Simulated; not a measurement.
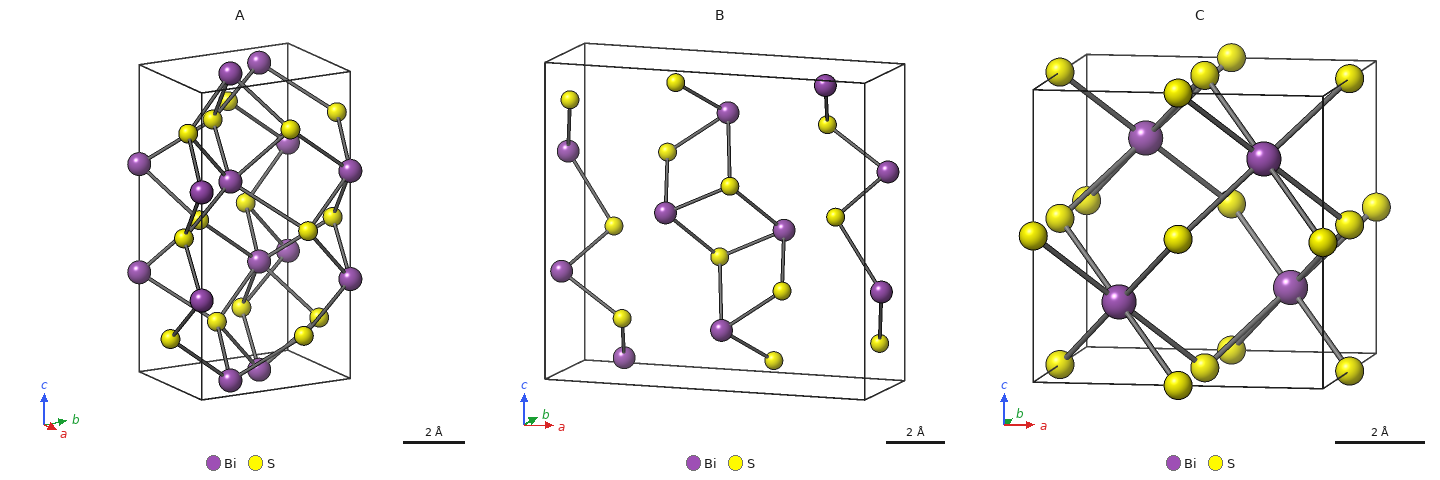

Three structures of Bi2S3, each relaxed to rest (conventional cells in solid outline, small ones repeated, each panel with its own scale). Method: DFT PBE, scalar-relativistic, plane waves, PAW, without spin polarisation.

### Name the structure in each panel.

A: 15 atoms a cell on a rhombohedral (trigonal R) lattice, R32; B: 20 atoms a cell on a primitive orthorhombic lattice, Pnma; C: 10 atoms a cell on a primitive cubic lattice, Pn-3m.

### Which of these is lowest in energy, and how far above it do the others lie?

B, then A (+136 meV/atom) and C (+330 meV/atom), energies at zero smearing.

### Collect the results in a table.

| panel | structure | E − E(lowest) (meV/atom) | volume (Å³/atom) | gap (eV) |
| --- | --- | --- | --- | --- |
| B | Pnma | 0 | 26.6 | 1.38 |
| A | R32 | 136 | 30.5 | 0.95 |
| C | Pn-3m | 330 | 29.6 | metal |

Some of these may be structure types tried for this composition rather than known phases, and the most stable form need not be among them. Gaps are taken on the k-mesh or band path of each run.

Run times: 3 timed runs behind this (PBE cell relaxation; inputs of 5 to 20 atoms) took 45 s to 8.9 min of wall time each, on 1 to 4 threads of various Arm Neoverse and Intel Xeon processors. The hosts were shared with other jobs. The program was a development build.
